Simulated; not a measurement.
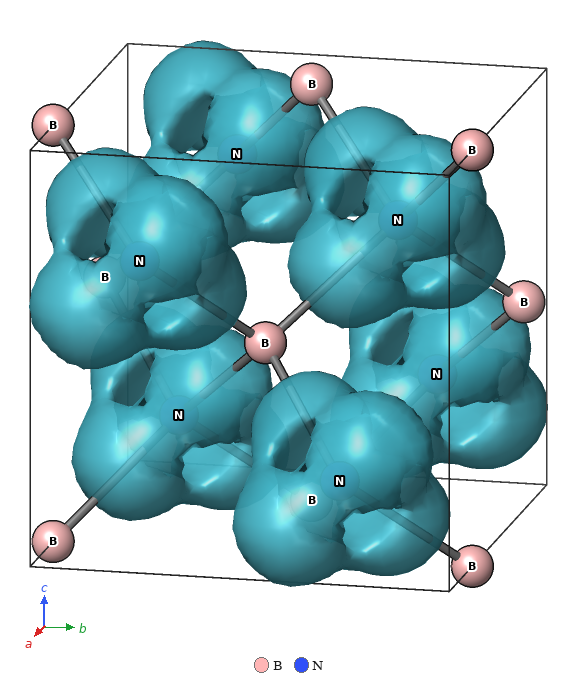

The picture shows: BN. Isosurface of the ELF at 0.75 (cyan), seen slightly off an axis. Only the valence region is drawn (cores and ρ < 0.01 e/Å³ removed). Sticks mark near contacts.

Space group C222₁; a cell that goes back to a database of computed crystals (as listed there, or changed since), not necessarily the ambient phase; not relaxed (largest force 1.1 eV/Å); computed pressure about −5 GPa in this cell.

Computed with DFT r2SCAN, scalar-relativistic, plane waves, PAW.

In a PAW calculation such maps are meaningful between the atoms, not at the nuclei.

The calculation's input:

```
crystal:
  lattice:
    - [0.0, -1.813001, -1.813001]
    - [0.0, 1.813001, -1.813001]
    - [3.626002, 0.0, 0.0]
  atoms:
    - { symbol: B, position: [0.4862107081, 0.5137892919, 0.5] }
    - { symbol: B, position: [0.0137892919, -0.0137892919, 0.0] }
    - { symbol: "N", position: [-0.0114479299, 0.4885520701, 0.25] }
    - { symbol: "N", position: [0.5114479299, 0.0114479299, 0.75] }
basis:
  ecutwfc: 500
kpoints:
  mp_grid: { grid: [10, 10, 6] }
hamiltonian:
  xc: r2scan
scf:
  occupations: { method: gaussian, width: 0.05 }
output:
  forces: true
  stress: true
  eigenvalues: true
  write_density: true
  write_potential: true
  elf: true
  volumetric_format: npy
```

Command:

```sh
dft run input.yaml --threads 2 --pin off --max-ram 5120MiB --backend cpu --events-out ev --progress --plain --runs-dir out
```

Below, planes, directions and counts refer to the conventional cell (a = 3.63 Å, b = 3.63 Å, c = 3.63 Å, α = 90.00°, β = 90.00°, γ = 90.00°).

**Describe the localisation domains.**

The ELF exceeds this value in four regions on N in which the atom's valence shell and bonds are merged, counted in one cell of 8 atoms. Regions shared between cells count once.

Values along some short contacts:
B–N (1.57 Å): the ELF peaks at about 0.95 between the atoms; a polar covalent bond.

Timing: the r2SCAN single point behind this (4 atoms in its input) needed 9.8 s (wall time) on 2 threads of Intel Xeon at 2.5 GHz (Skylake/Cascade Lake), with a peak memory of 0.41 GiB. The host was shared, and the program was a development build.
